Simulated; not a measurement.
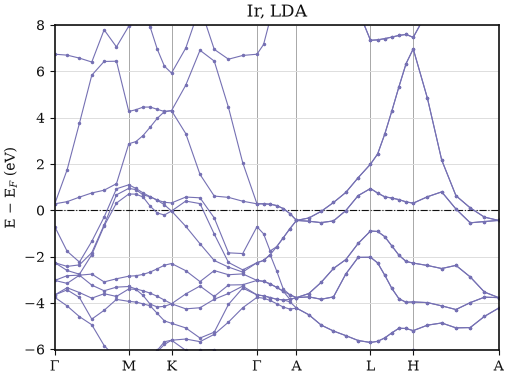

Band structure. Energies are counted from the Fermi level. The path runs straight from each named point to the next. The path has few k points, so lines between them are rough.

Which Bravais lattice do the labels of the path belong to?

Answer. A hexagonal (primitive) lattice: the path Γ–M–K–Γ–A–L–H–A runs through the special points of its Brillouin zone.

Structure: hcp Ir, space group P6_3/mmc (No. 194), 2 atoms in the cell; a = 2.751 Å, c = 4.462 Å (hexagonal axes).

Method: LDA, all-electron LAPW, no spin polarisation, no spin-orbit coupling, 11×11×6 k mesh, Fermi-Dirac smearing of 0.05 eV.

Metal, semiconductor or insulator?

Answer. A metal: bands cross the Fermi level along this path.

Spin-orbit coupling is left out, which matters for Ir. The cell is at −18 GPa in this functional. This isn't the form of Ir at room conditions, which is fcc. Bands are joined in order of energy, so crossings between the computed points show as kinks or gaps.

Time and hardware: the LDA band structure behind this (2 atoms in its input) took 36 s (wall time) on one thread of Arm Neoverse V1, with a peak memory of 0.42 GiB. The host was shared, so the time is rough. The program was a development build.
